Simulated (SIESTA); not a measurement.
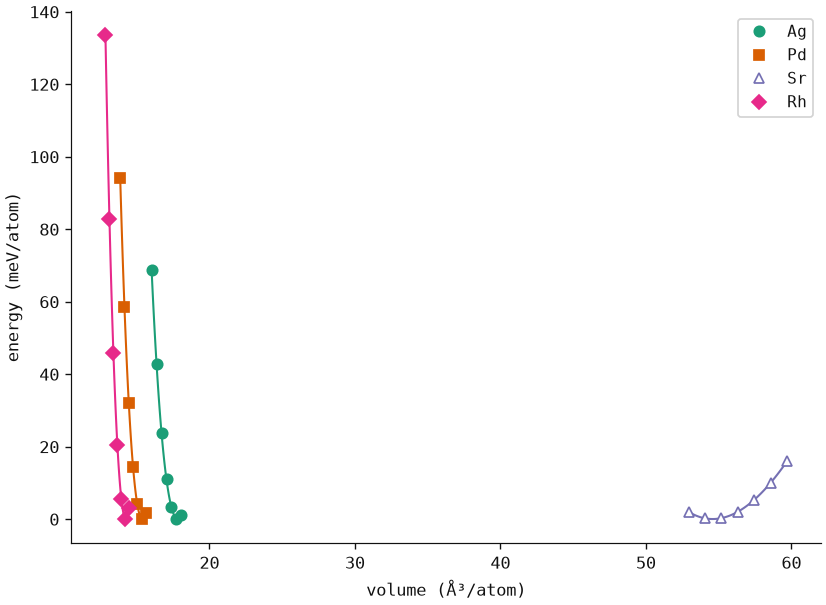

The figure shows the energy against volume, with one curve for each element, for Ag, Pd, Rh and Sr (all in space group Fm-3m (No. 225)).

How it was computed, with SIESTA 5.4.2: DFT in numerical atomic orbitals with pseudopotentials, no spin polarisation; energies at scaled volumes of the given cell, shape and fractions fixed, counted from the fit's minimum, third-order Birch-Murnaghan fit. Level: PBE.

| setting | value |
| --- | --- |
| occupations | Fermi–Dirac |
| smearing width | 0.05 eV |
| potentials | PseudoDojo 0.4 standard, converted to PSML, two zetas on semicore shells |

Settings that differ: Ag: k mesh 11×11×11; Pd: k mesh 12×12×12; Sr: k mesh 8×8×8; Rh: k mesh 12×12×12.

Q: Order the curves by fitted equilibrium volume, smallest first.

A: Rh 14.253, Pd 15.391, Ag 17.824, Sr 54.583 Å³/atom.

Q: Order the curves by fitted bulk modulus, smallest first.

A: Sr 12.3, Ag 91.6, Pd 155.3, Rh 254.5 GPa.

Keep in mind: mulliken charges mean little with such far-reaching orbitals; short basis over semicore shells (Ag).

The computed values:

Ag:
```csv
volume (Å³/atom),energy (meV/atom)
16.03,68.60
16.37,42.70
16.71,23.59
17.05,10.93
17.39,3.28
17.73,0.06
18.07,0.97
```

Pd:
```csv
volume (Å³/atom),energy (meV/atom)
13.865,94.18
14.160,58.46
14.455,31.96
14.750,14.22
15.045,4.07
15.340,0.10
15.635,1.78
```

Sr:
```csv
volume (Å³/atom),energy (meV/atom)
52.94,1.99
54.07,0.19
55.19,0.25
56.32,2.02
57.45,5.30
58.57,9.98
59.70,15.93
```

Rh:
```csv
volume (Å³/atom),energy (meV/atom)
12.85,134
13.12,83
13.40,46
13.67,21
13.94,6
14.22,0
14.49,3
```

Run times: 4 timed runs behind this (PBE equation of state) took 63 s to 4.9 min of wall time each, on one thread of Arm Neoverse V1 or Intel Xeon 6975P-C (Granite Rapids). The hosts were shared with other jobs, which can slow a run.
